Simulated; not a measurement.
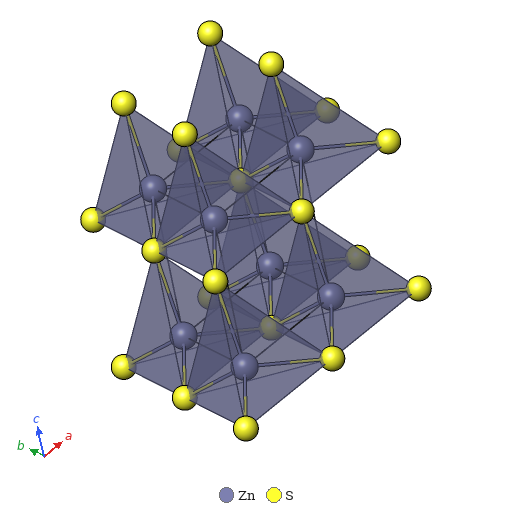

System: ZnS, space group F-43m (No. 216). The picture shows the cell.

Structure:
```
CELL_PARAMETERS angstrom
0.00000 2.70465 2.70465
2.70465 0.00000 2.70465
2.70465 2.70465 0.00000
ATOMIC_POSITIONS crystal
Zn 0.00000 0.00000 0.00000
S 0.75000 0.75000 0.75000
```

How it was computed, with an electronic-structure code: deformation of a crystal at fixed volume, lengths along the axis scaled against those across it, fractional coordinates fixed, by plane-wave density functional theory with PAW datasets, free energies less that of the undisturbed cell, pressure positive in compression; scalar-relativistic. Level: PBE, no spin polarisation.

| setting | value |
| --- | --- |
| wave cutoff | 420 eV |
| k mesh | 10×10×10 |
| occupations | Gaussian |
| smearing width | 0.05 eV |
| k shift | (0, 0, 0) (mesh steps) |
| start | as given |
| path | trigonal |
| axis direction | (0.5774, 0.5774, 0.5774) (Cartesian unit vector) |

Describe the result: the energy change and pressure against relative axial ratio. The relative axial ratio takes the values 0.50, 0.60, 0.71, 0.85, 0.93, 1.00, 1.08, 1.20, 1.41, 1.70, 2.00.

The energy change is 5483 meV/atom at relative axial ratio 0.50 and 1425 meV/atom at 2.00; the lowest computed point is at relative axial ratio 1.00 (0 meV/atom). The pressure goes from 89.8 GPa at relative axial ratio 0.50 to 24.2 GPa at 2.00, not monotonically, with a low of 1.4 GPa at 1.00.

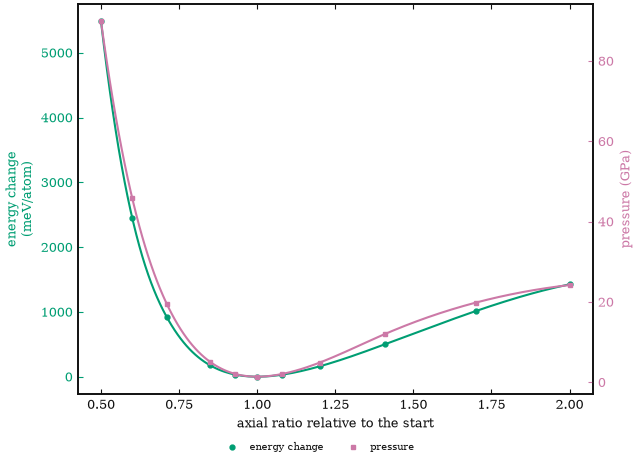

Limits of the calculation: atoms far too close at some points of the scan; gap closes along the scan on a mesh chosen for the insulator; reference crystal is not relaxed.

Time and hardware: 11 of the runs behind this (PBE single point; inputs of 2 atoms) needed 3 to 6.4 s of wall time each (median 4.9 s), on one thread of Arm Neoverse V2. Launch command: `dft run input.yaml --threads 1 --pin off --max-ram 2560MiB --backend cpu --events-out ev --progress --plain --runs-dir out`. The hosts were shared, and the program was a development build.
